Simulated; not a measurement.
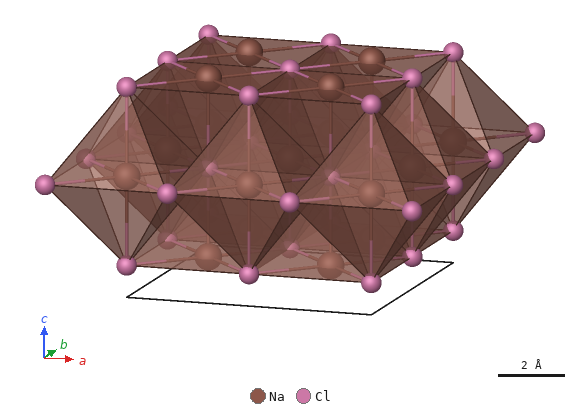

This is the input geometry for a constrained relaxation of a slab of composition NaCl (cut from the Fm-3m phase). Style: polyhedral. Shown: the cell of the calculation, outlined in the plane, without the vacuum, slightly off an axis.

Case: clean slab, lower planes held. The slab is the (1 0 0) face of NaCl. 8 atoms are held fixed.

Theory: DFT PBE+D3(BJ), scalar-relativistic, plane waves, PAW.

Input file:
```yaml
crystal:
  lattice:
    - [7.8849376907, 0.0, 0.0]
    - [0.0, 7.8849376907, 0.0]
    - [0.0, 0.0, 21.5754929103]
  atoms:
    - { symbol: Na, position: [0.25, 0.25, 0.3707910653] }
    - { symbol: Na, position: [0.25, 0.75, 0.3707910653] }
    - { symbol: Na, position: [0.75, 0.25, 0.3707910653] }
    - { symbol: Na, position: [0.75, 0.75, 0.3707910653] }
    - { symbol: Cl, position: [0.5, 0.5, 0.3707910653] }
    - { symbol: Cl, position: [0.5, 0.0, 0.3707910653] }
    - { symbol: Cl, position: [0.0, 0.5, 0.3707910653] }
    - { symbol: Cl, position: [0.0, 0.0, 0.3707910653] }
    - { symbol: Na, position: [0.5, 0.5, 0.5] }
    - { symbol: Na, position: [0.5, 0.0, 0.5] }
    - { symbol: Na, position: [0.0, 0.5, 0.5] }
    - { symbol: Na, position: [0.0, 0.0, 0.5] }
    - { symbol: Cl, position: [0.75, 0.75, 0.5] }
    - { symbol: Cl, position: [0.75, 0.25, 0.5] }
    - { symbol: Cl, position: [0.25, 0.75, 0.5] }
    - { symbol: Cl, position: [0.25, 0.25, 0.5] }
    - { symbol: Na, position: [0.75, 0.75, 0.6292089347] }
    - { symbol: Na, position: [0.75, 0.25, 0.6292089347] }
    - { symbol: Na, position: [0.25, 0.75, 0.6292089347] }
    - { symbol: Na, position: [0.25, 0.25, 0.6292089347] }
    - { symbol: Cl, position: [0.0, 0.0, 0.6292089347] }
    - { symbol: Cl, position: [0.0, 0.5, 0.6292089347] }
    - { symbol: Cl, position: [0.5, 0.0, 0.6292089347] }
    - { symbol: Cl, position: [0.5, 0.5, 0.6292089347] }
basis:
  ecutwfc: 420
kpoints:
  mp_grid: { grid: [2, 2, 1] }
hamiltonian:
  xc: pbe
  dispersion: d3bj
scf:
  occupations: { method: gaussian, width: 0.05 }
output:
  forces: true
  eigenvalues: true
relax:
  adjacent_minimum: "off"
  f_tol: 0.03
  max_steps: 70
  constraints: [{ sites: [0, 1, 2, 3, 4, 5, 6, 7] }]
efield:
  axis: 3
  dipole_correction: true
  ramp_width: 0.04
```

Launched with:
```bash
dft run input.yaml --threads 4 --pin off --max-ram 10240MiB --backend cpu --events-out ev --progress --plain --runs-dir out
```

Q: Where does the constrained relaxation end?

A: The energy falls by 37.5 meV per cell of the calculation in 2 geometry steps. Largest force component left free by the constraints: 0.18 eV/Å at the start, 0.0055 eV/Å at the end. The largest moves, 0.075 Å, are those of Cl21, Cl22, Cl23 and Cl24. Cl21 goes along the normal (+c). Largest moves by element: Cl 0.075 Å, Na 0.035 Å. The lattice vectors keep their values. Near-neighbour distances that change, for instance: Na10–Cl23 2.788 → 2.833 Å, Cl13–Na17 2.788 → 2.755 Å, Cl5–Na9 2.788 → 2.817 Å. Among the angles between lasting bonds that change: Cl21–Na20–Cl24 180.0° → 175.5°, Na17–Cl23–Na20 180.0° → 175.5°, Cl16–Na20–Cl21 90.0° → 92.3°.

The end point in the same view:

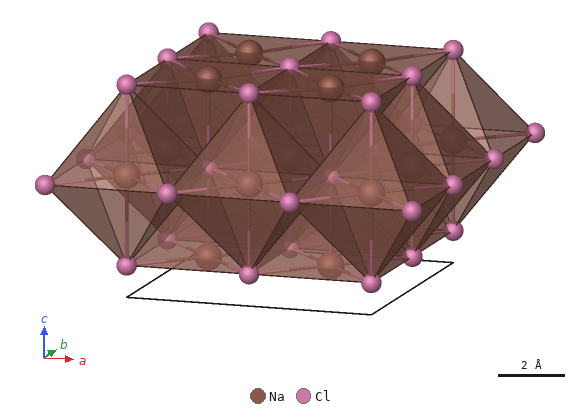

A run of the PBE+D3(BJ) relaxation behind this (24 atoms in its input) took 26 s (wall time) on 4 threads of Arm Neoverse V1, with a peak memory of 2.3 GiB. The host was shared, and the program was a development build.
